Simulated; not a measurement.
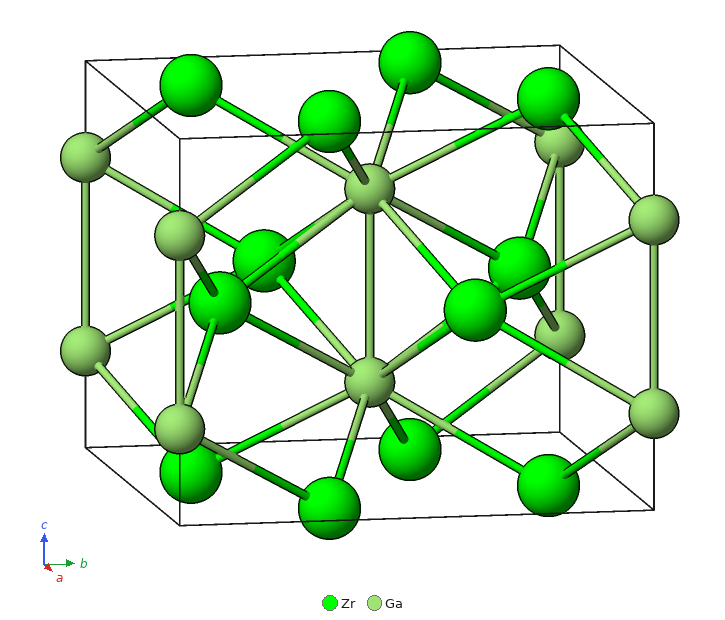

Crystal structure, ball-and-stick style, seen slightly off an axis. The wireframe shows the conventional unit cell. Cell: a = 6.72 Å, b = 6.72 Å, c = 5.45 Å, α = 90.00°, β = 90.00°, γ = 90.00°.

It goes back to a structure as deposited in the Crystallography Open Database. Earlier steps of the study may have refined or changed the cell and positions. It went into a calculation with the program.

Q: State composition, symmetry and coordination.

A: It has the composition Zr₂Ga. Its lattice is body-centred tetragonal, its space group I4/mcm (No. 140). With Z = 4, the cell contains 8 Zr, 4 Ga. Counting contacts within bonding distance, the coordination numbers are Zr 5 and Ga 10. Not all metal-metal contacts are counted.

Electronic-structure method: unnamed code, DFT LDA, scalar-relativistic, plane waves, PAW. Parameters: a cutoff energy of 420 eV, k-points about 0.19 Å⁻¹ apart, Gaussian smearing of 0.1 eV, no spin polarisation.

Q: Metal or not?

A: A metal: bands cross the Fermi level.

Q: What are the atomic charges by Bader's partition?

A: Zr +0.63 e; Ga -1.27 e.

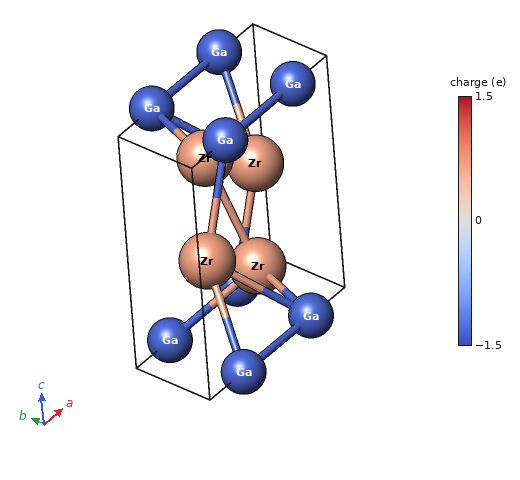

The atoms coloured by those charges. The run's cell of 6 atoms is drawn in a reduced setting, so axes and origin can differ from the first picture.

Q: Can this geometry be taken as optimised?

A: No. The largest force is 0.01 eV/Å. The pressure is -7.2 GPa, so the cell would contract.

Cost: the LDA single point behind this (6 atoms in its input) took 97 s (wall time) on one thread of Intel Xeon Platinum 8488C (Sapphire Rapids). Launch command: `dft run input.yaml --threads 1 --pin off --max-ram 2560MiB --backend cpu --events-out ev --progress --plain --runs-dir out`. The host was shared, and the program was a development build.
